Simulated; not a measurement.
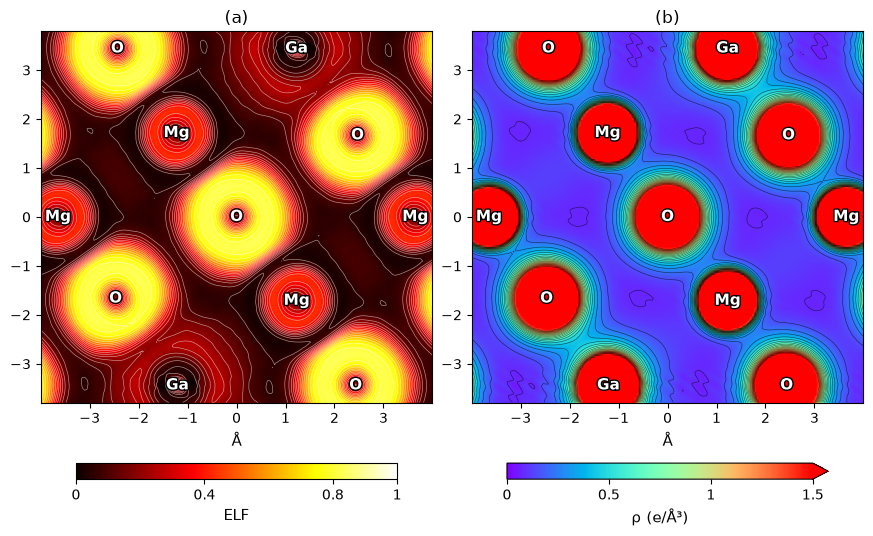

The picture shows: Mg15GaO16 (cell with a defect). (a) ELF; (b) valence electron density on the (101̄) plane of the calculation cell.

Spin-polarised.

Theory: DFT PBEsol, scalar-relativistic, plane waves, PAW.

Core electrons are frozen (PAW), and the valence fields are smoothed inside the atomic spheres.

```yaml
crystal:
  lattice:
    - [-4.21405, 4.21405, -4.21405]
    - [4.21405, 4.21405, 4.21405]
    - [4.21405, -4.21405, -4.21405]
  atoms:
    - { symbol: Ga, position: [0.25000, 0.75000, 0.00000] }
    - { symbol: Mg, position: [0.99894, 0.00106, 0.00000] }
    - { symbol: Mg, position: [0.50106, 0.75000, 0.74894] }
    - { symbol: Mg, position: [0.75000, 0.25000, 0.00000] }
    - { symbol: Mg, position: [0.25000, 0.00106, 0.74894] }
    - { symbol: Mg, position: [0.50106, 0.49894, 0.00000] }
    - { symbol: Mg, position: [0.99894, 0.24787, 0.74894] }
    - { symbol: Mg, position: [0.75000, 0.75000, 0.50000] }
    - { symbol: Mg, position: [0.50106, 0.00106, 0.50213] }
    - { symbol: Mg, position: [0.74787, 0.49894, 0.74894] }
    - { symbol: Mg, position: [0.99894, 0.75000, 0.25106] }
    - { symbol: Mg, position: [0.25000, 0.25000, 0.50000] }
    - { symbol: Mg, position: [0.99894, 0.49894, 0.49787] }
    - { symbol: Mg, position: [0.75213, 0.00106, 0.25106] }
    - { symbol: Mg, position: [0.50106, 0.25213, 0.25106] }
    - { symbol: Mg, position: [0.25000, 0.49894, 0.25106] }
    - { symbol: O, position: [0.25000, 0.49224, 0.74224] }
    - { symbol: O, position: [0.99224, 0.75000, 0.74224] }
    - { symbol: O, position: [0.50000, 0.50000, 0.50000] }
    - { symbol: O, position: [0.75000, 0.00000, 0.75000] }
    - { symbol: O, position: [0.25000, 0.75000, 0.50000] }
    - { symbol: O, position: [0.50000, 0.25000, 0.75000] }
    - { symbol: O, position: [0.00000, 0.00000, 0.50000] }
    - { symbol: O, position: [0.75000, 0.50000, 0.25000] }
    - { symbol: O, position: [0.50776, 0.75000, 0.25776] }
    - { symbol: O, position: [0.75000, 0.25000, 0.50000] }
    - { symbol: O, position: [0.99224, 0.49224, 0.00000] }
    - { symbol: O, position: [0.25000, 0.00776, 0.25776] }
    - { symbol: O, position: [0.00000, 0.25000, 0.25000] }
    - { symbol: O, position: [0.75000, 0.75000, 0.00000] }
    - { symbol: O, position: [0.50776, 0.00776, 0.00000] }
    - { symbol: O, position: [0.25000, 0.25000, 0.00000] }
```

Q: Read the bonding off the picture.

A:
- The plane passes through Ga, Mg and O nuclei.
- Mg–O (2.04 Å): ρ at the midpoint is about 0.38 e/Å³; the ELF peaks at about 0.85 in the valence shell of O, 0.6 Å from its nucleus, and is about 0.30 at the midpoint: a closed-shell, largely ionic contact.
- Ga–O (2.17 Å): ρ at the midpoint is about 0.42 e/Å³; the ELF peaks at about 0.80 in the valence shell of O, 0.6 Å from its nucleus, and is about 0.25 at the midpoint (no localised pair shows between them).
- Mg–O (2.11 Å): ρ is about 0.34 e/Å³ halfway; the ELF peaks at about 0.85 in the valence shell of O, 0.6 Å from its nucleus, and is about 0.30 at the midpoint (an ionic contact with no shared pair).
- Between the atoms the lowest density in this plane is 0.05 e/Å³.
- The features right at Ga lie inside the PAW spheres, where the map follows smoothed inner orbitals and isn't to be read closely.

Run time: the PBEsol relaxation behind this (32 atoms in its input) took 20 s of wall time on 8 threads of Arm Neoverse V1, with a peak memory of 1.1 GiB. Command: `dft run input.yaml --threads 8 --pin off --max-ram 16384MiB --backend cpu --events-out ev --progress --plain --runs-dir out`. The host was shared, so the time is rough. The program was a development build.
